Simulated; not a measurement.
A periodic structure is given below.

```yaml
crystal:
  lattice:
    - [3.20239, 0.00000, 0.00000]
    - [-1.60120, 2.77335, 0.00000]
    - [0.00000, 0.00000, 12.46394]
  atoms:
    - { symbol: Co, position: [0.00000, 0.00000, 0.44739] }
    - { symbol: Co, position: [0.00000, 0.00000, 0.02762] }
    - { symbol: Co, position: [0.66667, 0.33333, 0.65727] }
    - { symbol: Co, position: [0.66667, 0.33333, 0.23751] }
    - { symbol: O, position: [0.00000, 0.00000, 0.60203] }
    - { symbol: O, position: [0.00000, 0.00000, 0.18226] }
    - { symbol: O, position: [0.66667, 0.33333, 0.81191] }
    - { symbol: O, position: [0.66667, 0.33333, 0.39215] }
```

**Say what kind of structure these coordinates give.**

Formula: CoO. Its lattice is primitive hexagonal, its space group P3m1 (No. 156). In the cell are 4 Co, 4 O, which makes 4 formula units. Counting contacts within bonding distance, the coordination numbers are Co 1 to 4 (mean 3.2) and O 1 to 4 (mean 3.2). The contacts within bonding distance build CoO layers parallel to (001).

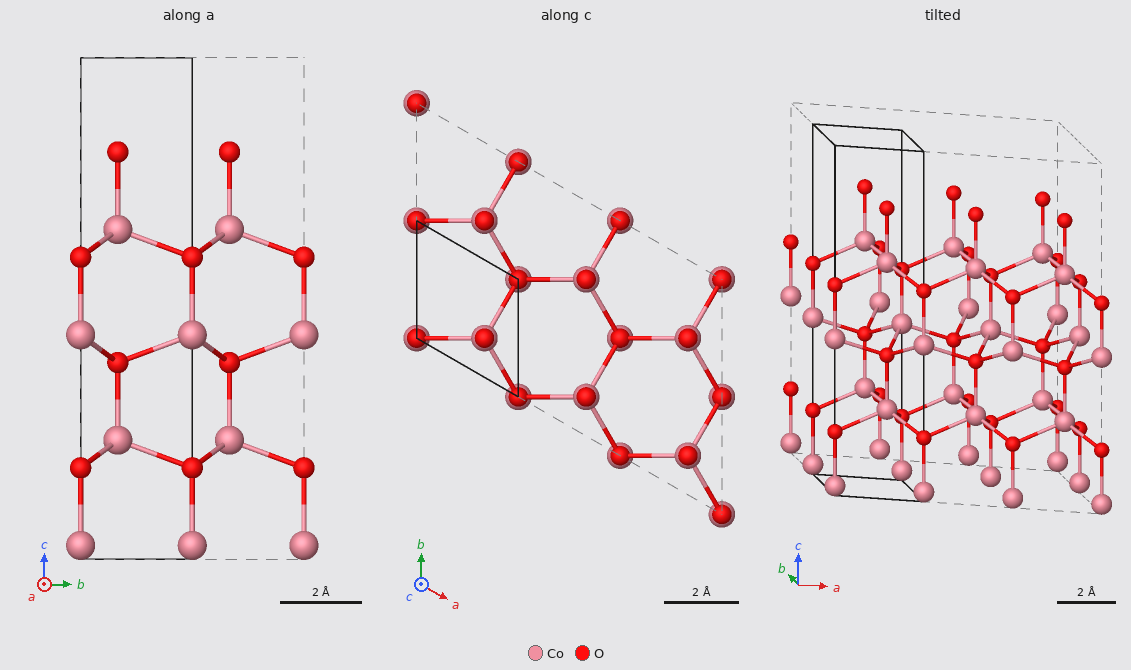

A ball-and-stick rendering, viewed along the a axis, along the c axis and slightly off an axis. A block of 3×2×1 cells is shown, with one conventional unit cell in solid outline. Colours: cobalt pink, oxygen red.

Its origin is a structure listed in the Materials Project. The crystal was then opened or pressed together across a cut. It was set up as input for a calculation with the program.

Run time: the r2SCAN single point behind this (8 atoms in its input) was stopped at its time limit after 84 s of wall time on 2 threads of Intel Xeon 6975P-C (Granite Rapids), with a peak memory of 1.1 GiB. Command: `dft run input.yaml --threads 2 --pin off --max-ram 5120MiB --backend cpu --events-out ev --progress --plain --runs-dir out`. The host was shared, so the time is rough. The program was a development build.
